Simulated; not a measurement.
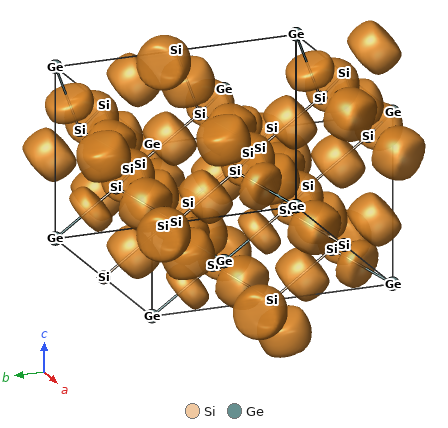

Si7Ge. Isosurface of the electron localisation function at 0.7 (orange), seen at an oblique angle. Core shells and regions of very low density are left out. Sticks mark near contacts.

Space group Cmm2; a cell that goes back to a database of computed crystals (as listed there, or changed since), not necessarily the ambient phase.

All numbers below come from DFT PBEsol, scalar-relativistic, plane waves, PAW.

Core electrons are frozen (PAW), and the valence fields are smoothed inside the atomic spheres.

```
CELL_PARAMETERS angstrom
-5.34999 0.00000 5.45918
5.56836 0.00000 5.45918
0.00000 5.45918 0.00000
ATOMIC_POSITIONS crystal
Si 0.00000 0.25267 0.25125
Si 0.50000 0.75267 0.25125
Si 0.25000 0.25000 0.50133
Si 0.75000 0.75000 0.50133
Si 0.75000 0.25000 0.50133
Si 0.25000 0.75000 0.50133
Si 0.50000 0.00000 0.00107
Si 0.00000 0.50000 0.00107
Si 0.50000 0.24733 0.25125
Si 0.00000 0.74733 0.25125
Si 0.25252 0.00000 0.74605
Si 0.75252 0.50000 0.74605
Si 0.74748 0.00000 0.74605
Si 0.24748 0.50000 0.74605
Ge 0.00000 0.00000 0.00169
Ge 0.50000 0.50000 0.00169
```

Question: Identify the bonds, lone pairs and shells in this picture.

Answer: The surface consists of eight regions between bonded Ge–Si atoms (shared pairs) and 24 regions between bonded Si–Si atoms (shared pairs), counted in one cell of 16 atoms. Any copies at cell faces, edges or corners count once. Along the contacts the grid gives the following. Si–Si (2.35 Å): the ELF peaks at about 0.95 between the atoms: a shared electron pair. Si–Ge (2.38 Å): the ELF peaks at about 0.90 between the atoms, as expected for localised, covalent bonding.

Timing: the PBEsol relaxation behind this (8 atoms in its input) took 2.3 min of wall time on 2 threads of Arm Neoverse V2, with a peak memory of 0.88 GiB. Command: `dft run input.yaml --threads 2 --pin off --max-ram 5120MiB --backend cpu --events-out ev --progress --plain --runs-dir out`. The host was shared, so the time is rough. The program was a development build.
